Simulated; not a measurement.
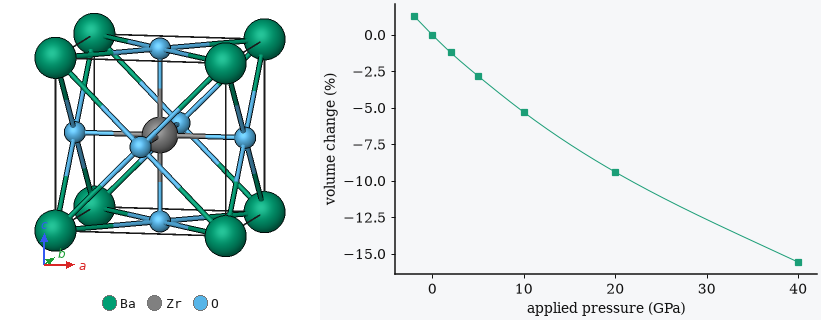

The plot gives the computed volume change against applied pressure for BaZrO₃, space group Pm-3m (No. 221). The conventional cell is drawn beside the plot.

The given structure:
```cif
data_structure
_symmetry_space_group_name_H-M 'P 1'
_symmetry_Int_Tables_number 1
_cell_length_a 4.1807
_cell_length_b 4.1807
_cell_length_c 4.1807
_cell_angle_alpha 90.000
_cell_angle_beta 90.000
_cell_angle_gamma 90.000
_cell_volume 73.07
loop_
_atom_site_label
_atom_site_type_symbol
_atom_site_fract_x
_atom_site_fract_y
_atom_site_fract_z
_atom_site_occupancy
Ba1 Ba 0.00000 0.00000 0.00000 1
Zr1 Zr 0.50000 0.50000 0.50000 1
O1 O 0.50000 0.00000 0.50000 1
O2 O 0.50000 0.50000 0.00000 1
O3 O 0.00000 0.50000 0.50000 1
```

Method: volume, enthalpy and cell of a crystal along a series of hydrostatic pressures at zero temperature, keeping its symmetry; changes are against the given cell; the k mesh follows the cell and the gap; plane waves with PAW datasets, Γ-centred k mesh; energies extrapolated to zero smearing. Level: PBEsol, no spin polarisation.

- wave cutoff: 420 eV
- occupations: Gaussian
- k mesh at zero pressure: 6×6×6
- smearing width at zero pressure: 0.02 eV

From this curve and the settings, what does the calculation give for the band gap, change of a and enthalpy change at the same points?

The band gap stays open and runs from 3.146 eV at applied pressure −2 GPa to 3.332 eV at 40 GPa, with its largest value, 3.372 eV, at 20 GPa. The change of a falls from 0.43 % at applied pressure −2 GPa to −5.49 % at 40 GPa. The enthalpy change rises from −0.18 eV/atom at applied pressure −2 GPa to 3.32 eV/atom at 40 GPa.

| applied pressure (GPa) | band gap (eV) | change of a (%) | enthalpy change (eV/atom) |
| --- | --- | --- | --- |
| −2 | 3.146 | 0.43 | −0.18 |
| 0 | 3.174 | 0.00 | 0.00 |
| 2 | 3.200 | −0.41 | 0.18 |
| 5 | 3.234 | −0.95 | 0.45 |
| 10 | 3.287 | −1.80 | 0.89 |
| 20 | 3.372 | −3.24 | 1.73 |
| 40 | 3.332 | −5.49 | 3.32 |

Cost: 7 timed runs behind this (inputs of 5 atoms) took 8.3 to 19 s of wall time each (median 10 s), on one thread of AMD EPYC 7R43 (Zen 3). Of these: PBEsol cell relaxation, 19 s. Launch command: `dft run input.yaml --threads 1 --pin off --max-ram 2560MiB --backend cpu --events-out ev --progress --plain --runs-dir out`. The hosts were shared, and the program was a development build.
